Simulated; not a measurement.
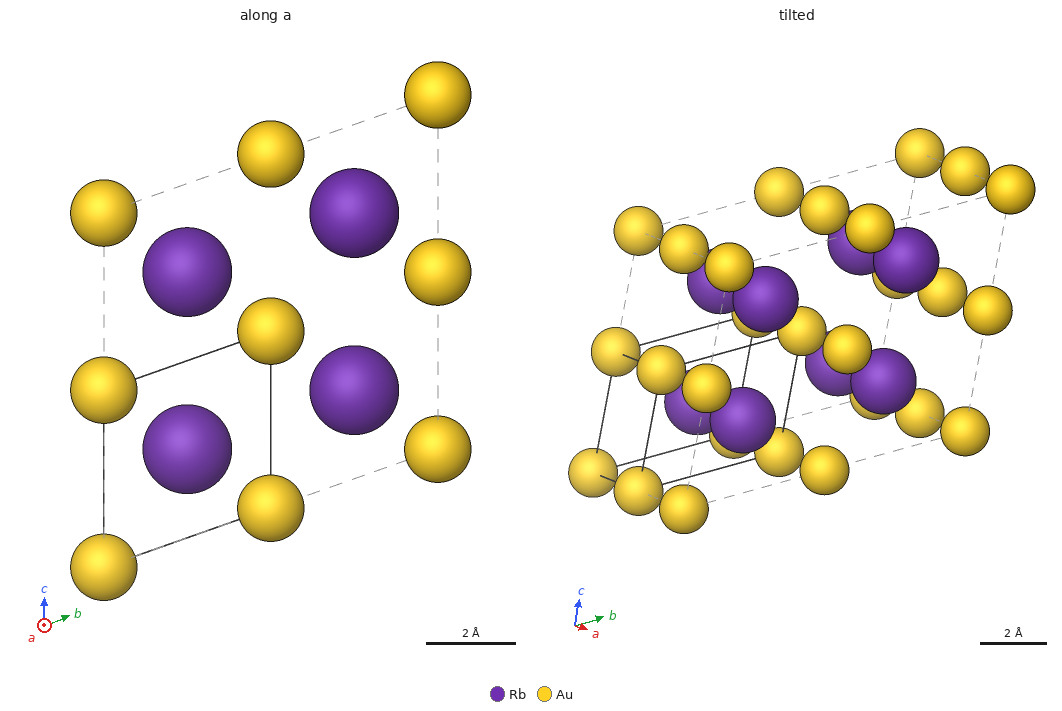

Spheres-only representation of a periodic structure, projected along the a axis and slightly off an axis. The structure is repeated 2×2×2 times; solid lines mark one simulation cell.

Input file:
```yaml
crystal:
  lattice:
    - [4.336779674, 1.0841949185, 1.0841949185]
    - [1.0841949185, 4.336779674, 1.0841949185]
    - [1.0841949185, 1.0841949185, 4.336779674]
  atoms:
    - { symbol: Rb, position: [0.5, 0.5, 0.5] }
    - { symbol: Au, position: [0.0, 0.0, 0.0] }
basis:
  ecutwfc: 420
kpoints:
  mp_grid: { grid: [10, 10, 10] }
hamiltonian:
  xc: lda
scf:
  occupations: { method: gaussian, width: 0.03 }
output:
  forces: true
  stress: true
  eigenvalues: true
  write_density: true
  write_potential: true
  elf: true
  volumetric_format: npy
```
Run as:
```sh
dft run input.yaml --threads 1 --pin off --max-ram 1228MiB --backend cpu --events-out ev --progress --plain --runs-dir out
```

Method used: DFT LDA, scalar-relativistic, plane waves, PAW. It ran with an energy cutoff of 420 eV, a 10×10×10 mesh of k-points, Gaussian smearing of 0.03 eV, no spin polarisation.

**What is the electronic character?**

A semiconductor at this level, with a gap of 1.69 eV on the k-mesh (the true edges may lie between mesh points, so the gap can be somewhat smaller).

**What pressure does the calculation give for this cell?**

The computed pressure is 1.1 GPa (compressed: it would expand).

Origin of the cell: a measured structure from the Crystallography Open Database. The cell was then strained or its atoms displaced on purpose. It went into a calculation with the program.

The LDA single point behind this (2 atoms in its input) took 1.7 s of wall time on one thread (processor not recorded). The program was a development build.
